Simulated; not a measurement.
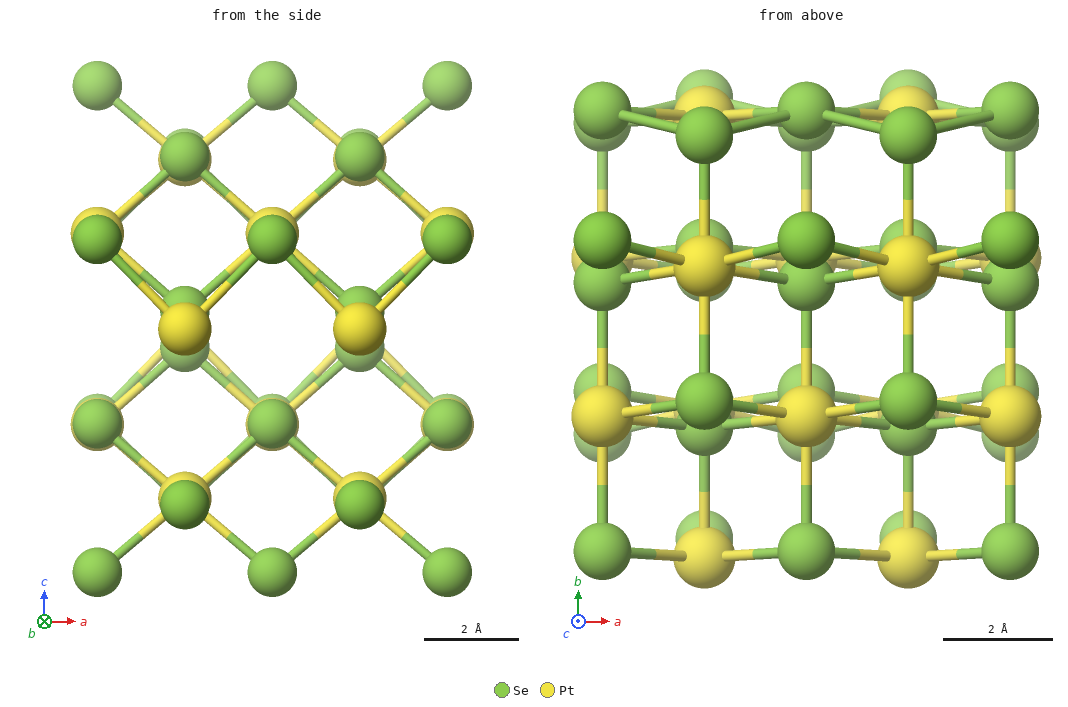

A ball-and-stick picture of a periodic slab, seen from the side and from above. The surface normal points up in side views; the vacuum is left out. 2×1 cells are drawn in the plane, with atoms at the edges repeated.

The cell holds 5 Pt, 12 Se. The slab was cut from bulk PtSe2 (P-3m1).

> Name the terminations.

The top face ends in Se, the bottom face in Se. The two faces are alike.

> Estimate the thickness.

About 10 Å from the lowest to the highest atom.

> Name the surface by its Miller indices.

(1 0 2).

The starting point was a structure based on an entry of the Crystallography Open Database, from which, or from its relaxed cell, a slab was cut. The atoms were relaxed in a fixed cell with DFT PBEsol, scalar-relativistic, plane waves, PAW.

Run time: the PBEsol relaxation behind this (17 atoms in its input) took 5.3 min of wall time on 4 threads of Intel Xeon 6975P-C (Granite Rapids), with a peak memory of 3.5 GiB. The host was shared, and the program was a development build.
